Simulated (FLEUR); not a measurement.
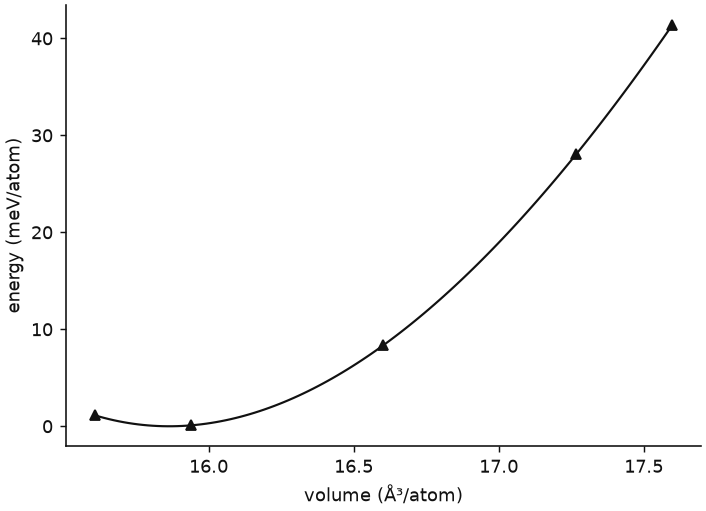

Plotted: energy against volume.

Calculation (FLEUR MaX-R8.1 (later development tree)): all-electron LAPW DFT, no spin polarisation; energies at scaled volumes of the given cell, shape and fractions fixed, counted from the fit's minimum, third-order Birch-Murnaghan fit. Level: MJW.

For which of these solids was it computed?
A. HgSe, F-43m (No. 216)
B. Si, Fd-3m (No. 227)
C. Al, Fm-3m (No. 225)

Answer. C, Al: energy from 0.09 meV/atom to 41.39 meV/atom, V0 15.86 Å³/atom, B0 84.8 GPa. The others give: HgSe, energy from 0.07 meV/atom to 18.88 meV/atom, V0 27.92 Å³/atom, B0 57.9 GPa; Si, energy from 2.22 meV/atom to 35.59 meV/atom, V0 19.73 Å³/atom, B0 96.2 GPa.

For HgSe, limits of the calculation: spin-orbit coupling left out, heavy elements.
